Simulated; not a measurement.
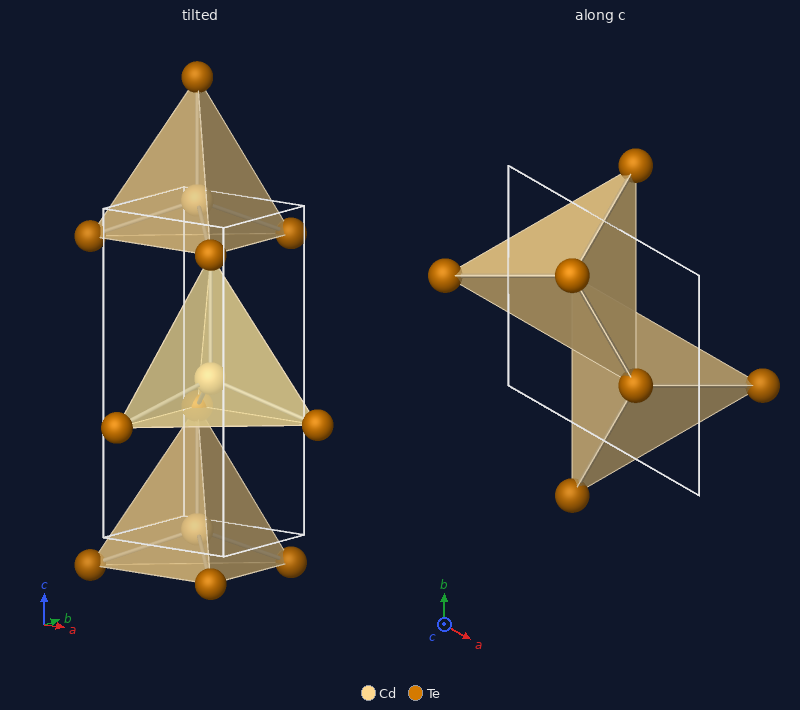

Polyhedral model, viewed slightly off an axis and along the c axis. Lines trace the edges of the conventional unit cell. A few atoms beyond the faces are included.

CdTe, wurtzite, space group P6_3mc (No. 186), a = 4.769 Å, b = 4.769 Å, c = 7.818 Å, α = 90.00°, β = 90.00°, γ = 120.00°. The structure was taken from a structure listed in the Materials Project. The cell was then strained or its atoms displaced on purpose. It went into a calculation with the program.

This one geometry was computed with an electronic-structure code (DFT, plane waves, PAW) at three levels of theory: HSE06, r2SCAN and PBE. It was relaxed with r2SCAN and then strained.

> How does the band gap change with the level of theory?

PBE: a gap of 0.44 eV, direct; r2SCAN: a gap of 0.93 eV, direct; HSE06: a gap of 1.25 eV, direct.

> Collect the results in a table.

| level | cutoff (eV) | k-mesh of the run's cell | gap (eV) | pressure (GPa) |
| --- | --- | --- | --- | --- |
| HSE06 | 420 | 6×6×2 | 1.25 | -2.8 |
| r2SCAN | 500 | 6×6×4 | 0.93 | -2.9 |
| PBE | 420 | 6×6×4 | 0.44 | -1.8 |

Gaps are taken on the k-mesh or band path of each run.

Wall time of the runs with 4 atoms in the input: PBE single point, 4.9 s; r2SCAN single point, 9.3 s; HSE06 single point, 2 min. They ran on 4 threads of Arm Neoverse V1. This isn't a like-for-like benchmark. The hosts were shared, and the program was a development build.
